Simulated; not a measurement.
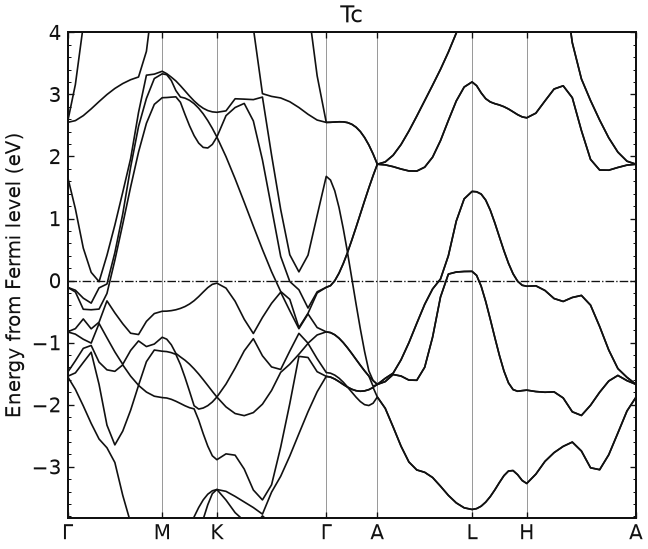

Band structure. Energies are counted from the Fermi level. The path runs straight from each named point to the next.

Q: What lattice type does the k path imply?

A: A hexagonal (primitive) lattice: the path Γ–M–K–Γ–A–L–H–A runs through the special points of its Brillouin zone.

System: hcp Tc, space group P6_3/mmc, 2 atoms in the cell; a = 2.740 Å, c = 4.398 Å (hexagonal axes).

PBE, all-electron LAPW, no spin polarisation, no spin-orbit coupling, 11×11×6 k mesh, Fermi-Dirac smearing of 0.05 eV.

Q: Does this material conduct, going by its bands?

A: A metal: bands cross the Fermi level along this path.

Q: Which levels at L lie nearest to the Fermi level?

A: At L the nearest levels lie 3.69 eV below and 0.15 eV above the Fermi level.

Bands are joined in order of energy, so crossings between the computed points show as kinks or gaps.

The PBE band structure behind this (2 atoms in its input) took 29 s of wall time on one thread of Arm Neoverse V2, with a peak memory of 0.37 GiB. The host was shared, and the program was a development build.
